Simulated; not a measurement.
Cell and atoms:

```xyz
4
Lattice="3.8805 0.0000 0.0000 0.0000 3.8805 0.0000 0.0000 0.0000 5.6575" Properties=species:S:1:pos:R:3 pbc="T T T"
Ge    0.0000    0.0000    0.0000
Ge    0.0000    1.9402    1.4144
Ge    1.9402    1.9402    2.8288
Ge    1.9402    0.0000    4.2432
```

Work out the structure from the coordinates.

Answer. The element is germanium. It belongs to space group I4_1/amd (No. 141) and has a body-centred tetragonal lattice. The cell holds four atoms. Each Ge is bonded to four Ge in a tetrahedral arrangement at 2.40 Å. The bonds build a three-dimensional framework.

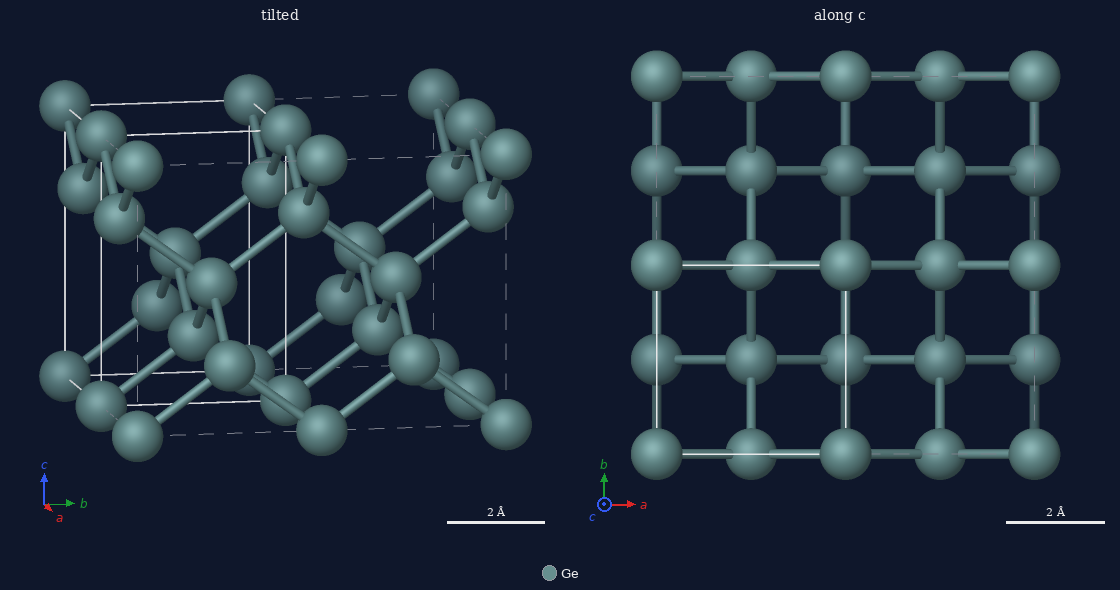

We look at a ball-and-stick model of the crystal slightly off an axis and along the c axis. Shown are 2×2×1 repeats of the conventional unit cell, one of them outlined in solid lines.

Provenance: a measured structure from the Crystallography Open Database. The cell was then strained or its atoms displaced on purpose. The program was used for an electronic-structure calculation on it.

At this level of theory the cell isn't at rest (compressed, at 6 GPa), so its distances can differ from those at equilibrium, the more so the softer the solid.

Cost: the r2SCAN single point behind this (2 atoms in its input) took 10 s of wall time on one thread (processor not recorded). The program was a development build.
